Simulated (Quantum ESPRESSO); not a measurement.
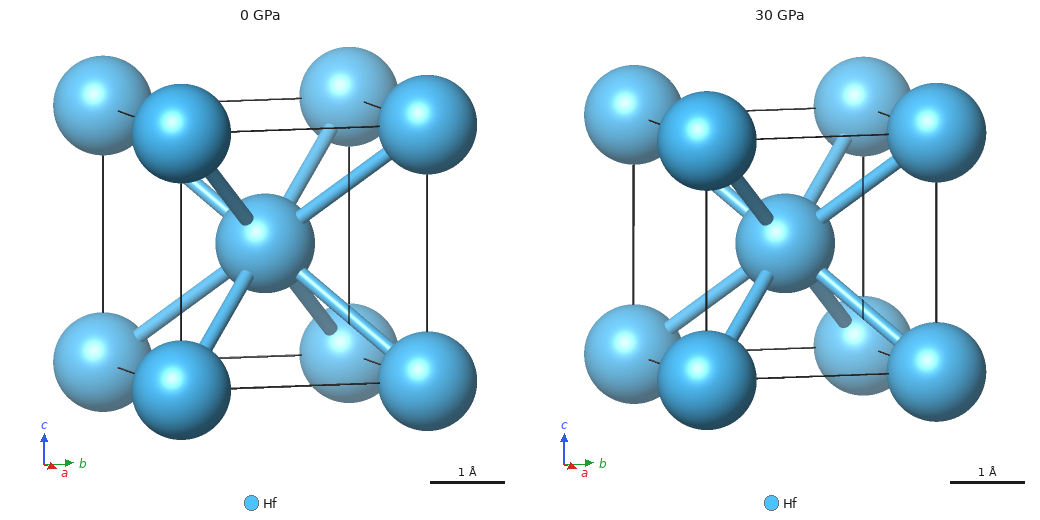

Hf, body-centred cubic (W type), space group Im-3m (No. 229), relaxed (cell and atoms) under a series of hydrostatic pressures; the conventional cell is drawn at the lowest and the highest, to one scale (sticks follow a distance rule). The start was a structure as deposited in the Crystallography Open Database. This isn't the form of Hf at room conditions, which is hcp.

Alike in all runs: Quantum ESPRESSO 7.5; functional PBEsol; potentials GBRV 1.5 PBEsol; cutoff 707 eV; k mesh 10 × 10 × 10 on the run's cell of 1 atom; occupations fermi-dirac, width 0.05 eV; no spin polarisation; no spin-orbit coupling.

```tsv
pressure (GPa)	volume (Å³/atom)	a (Å)
0.0	21.416	3.499
2.0	21.029	3.478
5.0	20.495	3.448
10.0	19.696	3.403
20.0	?	?
30.0	17.367	3.263
```

**What equation of state do the given rows imply, and what volume does it predict for the missing row?**

The fit gives V0 = 21.41 Å³/atom, B0 = 106 GPa and B0′ = 3.0, which puts the volume at 20.0 GPa at 18.41 Å³/atom. The run gave volume 18.349 Å³/atom; a 3.323 Å.

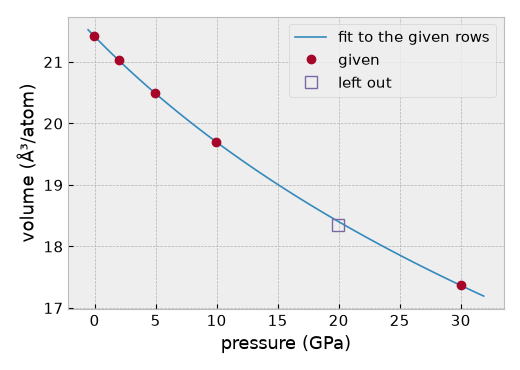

Volume against pressure, with the fit. The structure was kept in its own symmetry, so a change to another phase within this range wouldn't be seen.

Caveat: spin-orbit coupling is left out, which matters for Hf, if less for volumes and forces than for levels.

Run times: 6 timed runs behind this (PBEsol cell relaxation) took 37 to 39 s of wall time each (median 38 s), on 2 MPI ranks of Arm Neoverse V1. Launch command: `OMP_NUM_THREADS=1 mpirun -n 2 pw.x -nk 2 -in pw.in > pw.out`. The hosts were shared, so the times are rough.
